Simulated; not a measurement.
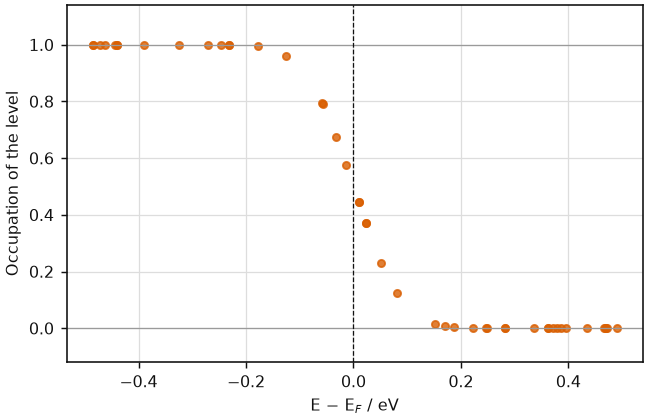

Occupations of the one-electron levels of the k mesh against their energy, from a run on GdZn, space group Pm-3m, 2 atoms in the cell, with the program.

> Name the smearing function and its width.

Gaussian smearing with a width of 0.1 eV. The occupations stay between 0 and 1 and die off fast, as an error function; the slope at the Fermi level is 1/(√π × width).

Time and hardware: the run behind this (2 atoms in its input) took 5.2 s on one thread of Arm Neoverse V1. The host was shared with other jobs. The program was a development build.
